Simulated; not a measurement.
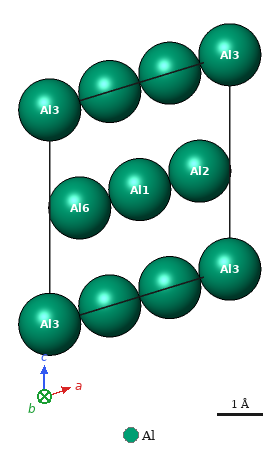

Solid Al (set up in Fm-3m), before the relaxation. A spheres-only model of the reduced cell, seen along the b axis. Lengths and directions refer to the drawn axes.

Case: 0 of 6 Al sites taken by Mg, cell and atoms relaxed.

Theory: DFT PBEsol, scalar-relativistic, plane waves, PAW.

Input
```yaml
crystal:
  lattice:
    - [4.0153926002, 2.0076963001, -2.0076963001]
    - [2.0076963001, 4.0153926002, 2.0076963001]
    - [4.0153926002, -2.0076963001, 2.0076963001]
  atoms:
    - { symbol: Al, position: [0.5, 0.0, 0.5] }
    - { symbol: Al, position: [0.8333333333, 0.3333333333, 0.5] }
    - { symbol: Al, position: [0.0, 0.0, 0.0] }
    - { symbol: Al, position: [0.3333333333, 0.3333333333, 0.0] }
    - { symbol: Al, position: [0.6666666667, 0.6666666667, 0.0] }
    - { symbol: Al, position: [0.1666666667, 0.6666666667, 0.5] }
basis:
  ecutwfc: 420
kpoints:
  mp_grid: { grid: [8, 8, 8] }
hamiltonian:
  xc: pbesol
scf:
  occupations: { method: gaussian, width: 0.1 }
output:
  forces: true
  stress: true
  eigenvalues: true
relax:
  adjacent_minimum: "off"
  f_tol: 0.015
  max_steps: 60
  cell: { stress_tol: 0.15 }
```

Command:
```bash
dft run input.yaml --threads 1 --pin off --max-ram 2560MiB --backend cpu --events-out ev --progress --plain --runs-dir out
```

**What does the optimiser find from here?**

After 6 accepted moves (8 points after the start) the energy has fallen by 0.7 meV per atom. All forces vanish by symmetry, so only the cell relaxes. Pressure: −0.15 GPa at the start and 0.01 GPa at the end. The line search rejected the trial step at point 6 of the run, counted from 0. At 1 point the geometry stayed and the basis and grid were re-selected for the new cell (energy shift of less than 0.05 meV per atom at most each time). The atoms keep their places relative to the cell (all moves are under 0.005 Å). Cell: a 4.918 → 4.873 Å (−0.9 %), b 4.918 → 4.883 Å (−0.7 %), c 4.918 → 4.979 Å (+1.3 %), α 80.4° → 80.6°, β 70.5° → 70.8°. Volume −0.1 %. Among the contacts that change: Al1–Al4 2.839 → 2.862 Å, Al1–Al2 2.839 → 2.821 Å, Al1–Al3 2.839 → 2.855 Å. Within 0.06 Å the space group is Fm-3m at the start and R-3m at the end; at a tighter tolerance it can be lower. The run took 99 s on 1 thread of Intel(R) Xeon(R) Platinum 8259CL CPU @ 2.50GHz (Skylake/Cascade Lake) (shared host), peak memory 0.56 GiB.

The end point in the same view:

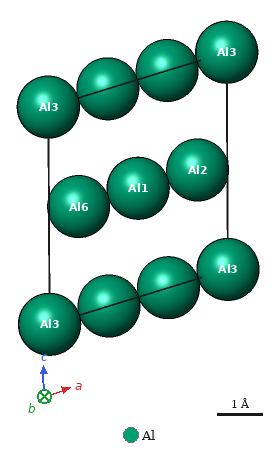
